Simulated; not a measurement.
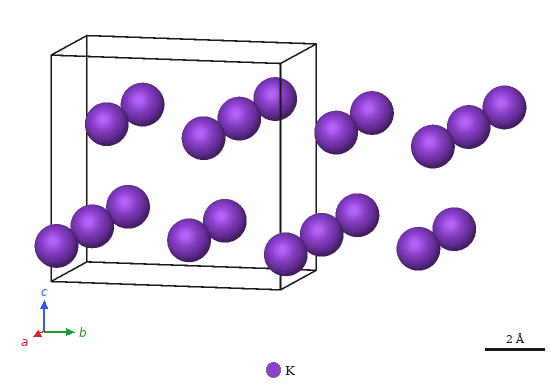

The starting point is a symmetric starting cell of K. A ball-and-stick model of the conventional cell (2 times the calculation's cell), repeated 2 × 2 × 1 with one cell outlined, seen slightly off an axis. Lengths and directions refer to the drawn axes.

Method: DFT PBEsol, scalar-relativistic, plane waves, PAW. (plane-wave cutoff 420 eV; k-point mesh 10 × 10 × 6; occupations gaussian; smearing width 0.1 eV; no spin polarisation)

The variant: The cell is strained by +6.4 % along c, −2.5 % along a, −2.7 % along b (volume +1.0 %) and atoms are displaced by 0.06 Å relative to the cell. No relaxation follows. The starting cell wasn't computed here and needn't be at equilibrium, so the pressure needn't be due to the change alone.

What does the calculation give for the changed structure?

Answer. The space group stays Cmcm (No. 63). The pressure is −0.3 GPa (not all of it need come from the change, since the unchanged cell can be under pressure at this level too). The principal stresses (compression positive) are −0.6 GPa along c and −0.1 GPa across it. The forces stay under 0.01 eV/Å.

Drawn alike, the variant:

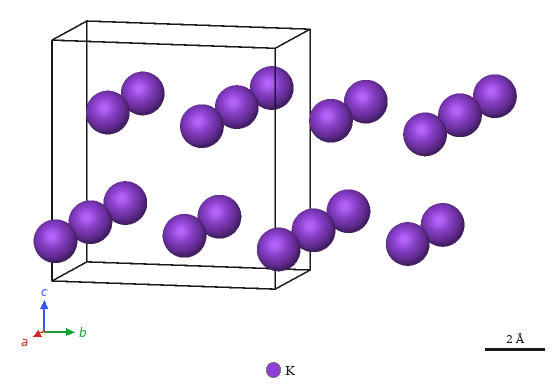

The PBEsol single point behind this (2 atoms in its input) needed 5.3 s (wall time) on one thread (processor not recorded). The command was `dft run input.yaml --threads 1 --pin off --max-ram 1331MiB --backend cpu --events-out ev --progress --plain --runs-dir out`. The program was a development build.
